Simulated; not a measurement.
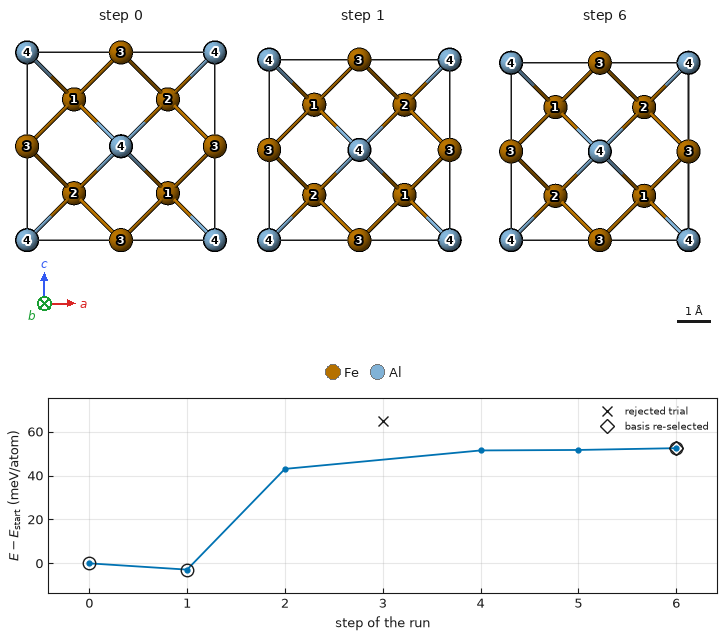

Frames of a relaxation of crystalline AlFe3 (set up in Fm-3m), marked on the history of the run. A ball-and-stick model of the conventional cell (4 times the calculation's cell), seen along the b axis. Lengths and directions refer to the drawn axes.

The run lets cell and atoms move.

The calculation used Kohn-Sham DFT of a periodic cell, PBEsol, built-in PAW.

Input file:
```yaml
crystal:
  lattice:
    - [0.0, 2.8871421494, 2.8871421494]
    - [2.8871421494, 0.0, 2.8871421494]
    - [2.8871421494, 2.8871421494, 0.0]
  atoms:
    - { symbol: Fe, position: [0.75, 0.75, 0.75], spin: 3.0 }
    - { symbol: Fe, position: [0.25, 0.25, 0.25], spin: 3.0 }
    - { symbol: Fe, position: [0.5, 0.5, 0.5], spin: 3.0 }
    - { symbol: Al, position: [0.0, 0.0, 0.0] }
hamiltonian:
  xc: pbesol
  pseudopotentials: { kind: paw }
magnetization:
  spin_polarized: true
kpoints:
  mp_grid: { grid: [8, 8, 8] }
scf:
  occupations: { method: fermi_dirac, width: 0.05 }
output:
  forces: true
  stress: true
  eigenvalues: true
relax:
  f_tol: 0.01
  max_steps: 40
  cell: { stress_tol: 0.05, p_target: 20.0 }
```

Run as
```bash
dft run input.yaml --threads 2 --pin off --max-ram 5632MiB --backend cpu --events-out ev --progress --plain --runs-dir out
```

Describe the path.

Answer. The atoms keep their places relative to the cell (all moves are under 0.005 Å). The volume changes by −15.6 %, with a = b = c 5.774 → 5.456 Å (−5.5 %). Among the contacts that change: Fe1–Fe3 2.500 → 2.363 Å, Fe1–Al4 2.500 → 2.363 Å. The space group stays Fm-3m (No. 225). Over 4 accepted moves (6 points after the start) the energy rises by 52.5 meV per atom. With the target pressure of 20 GPa, the enthalpy E + pV changes by −182 meV per atom. All forces vanish by symmetry, so only the cell relaxes. Pressure: −9.88 GPa at the start and 19.99 GPa at the end. The line search rejected the trial step at point 3 of the run, counted from 0. At 1 point the geometry stayed and the basis and grid were re-selected for the new cell (energy shift of 0.8 meV per atom at most each time). Energy changes below include the shifts from bases selected anew. From step 0 to 1: volume −11.0 %, energy −2.9 meV per atom. From step 1 to 6: volume −5.2 %, energy +55.3 meV per atom.

```json
{"step": "0", "E − E(0), meV/atom": "0.00", "pressure, GPa": "-9.88", "volume, Å³/atom": "12.033", "note": ""}
{"step": "1", "E − E(0), meV/atom": "-2.86", "pressure, GPa": "11.03", "volume, Å³/atom": "10.707", "note": ""}
{"step": "2", "E − E(0), meV/atom": "43.04", "pressure, GPa": "17.92", "volume, Å³/atom": "10.225", "note": ""}
{"step": "3", "E − E(0), meV/atom": "64.66", "pressure, GPa": "22.94", "volume, Å³/atom": "10.054", "note": "rejected"}
{"step": "4", "E − E(0), meV/atom": "51.45", "pressure, GPa": "19.95", "volume, Å³/atom": "10.153", "note": ""}
{"step": "5", "E − E(0), meV/atom": "51.67", "pressure, GPa": "20.00", "volume, Å³/atom": "10.151", "note": ""}
{"step": "6", "E − E(0), meV/atom": "52.48", "pressure, GPa": "19.99", "volume, Å³/atom": "10.151", "note": "same geometry, new basis"}
```
